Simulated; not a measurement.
Crystal: LiNbO3, the end point of a relaxation at fixed volume with the program, DFT PBE, scalar-relativistic, plane waves, PAW.

```
Li Nb O
1.0
     5.06581    0.00000    0.00000
    -2.53290    4.38712    0.00000
     0.00000    0.00000   13.33963
Li Nb O
6 6 18
Direct
  0.33333 0.66667 0.41667
  0.00000 0.00000 0.25000
  0.00000 0.00000 0.75000
  0.66667 0.33333 0.58333
  0.66667 0.33333 0.08333
  0.33333 0.66667 0.91667
  0.00000 0.00000 0.50000
  0.66667 0.33333 0.33333
  0.66667 0.33333 0.83333
  0.33333 0.66667 0.66667
  0.33333 0.66667 0.16667
  0.00000 0.00000 0.00000
  0.36572 0.00000 0.25000
  0.00000 0.36572 0.25000
  0.63428 0.63428 0.25000
  0.33333 0.30095 0.41667
  0.96762 0.66667 0.41667
  0.69905 0.03238 0.41667
  0.03238 0.33333 0.58333
  0.66667 0.69905 0.58333
  0.30095 0.96762 0.58333
  0.00000 0.63428 0.75000
  0.63428 0.00000 0.75000
  0.36572 0.36572 0.75000
  0.69905 0.66667 0.91667
  0.33333 0.03238 0.91667
  0.96762 0.30095 0.91667
  0.66667 0.96762 0.08333
  0.30095 0.33333 0.08333
  0.03238 0.69905 0.08333
```

Q: What does its first Brillouin zone look like, and which path through it is standard?

A: It has a rhombohedral lattice (hR; extended symbol hR1). The zone is a truncated octahedron in its combinatorial type: 14 faces (6 with 4 edges, 8 with 6 edges), 36 edges, 24 vertices. Path: Γ–T–H₂ | H₀–L–Γ–S₀ | S₂–F–Γ.

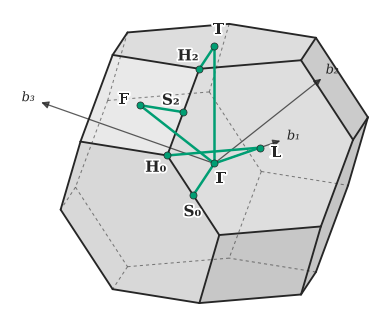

Labels and path follow the convention of Hinuma et al. (2017), as computed by seekpath; the arrows show the directions of the reciprocal primitive vectors b₁, b₂, b₃, in which coordinates are given; lengths include the factor 2π.

```
point     k₁      k₂     k₃  length of k (1/Å)
    Γ      0       0      0              0.000
    T    1/2     1/2    1/2              0.707
    L    1/2       0      0              0.754
    F    1/2       0    1/2              0.857
   S₀  0.369  −0.369      0              0.916
   S₂  0.631       0  0.369              0.916
   H₀    1/2  −0.239  0.239              0.959
   H₂  0.761   0.239    1/2              0.959
```

Time and hardware: the PBE fixed-volume relaxation behind this (10 atoms in its input) needed 41 s of wall time on 2 threads of Arm Neoverse N1, with a peak memory of 0.46 GiB. Command: `dft run input.yaml --threads 2 --pin off --max-ram 5120MiB --backend cpu --events-out ev --progress --plain --runs-dir out`. The host was shared with other jobs. The program was a development build.
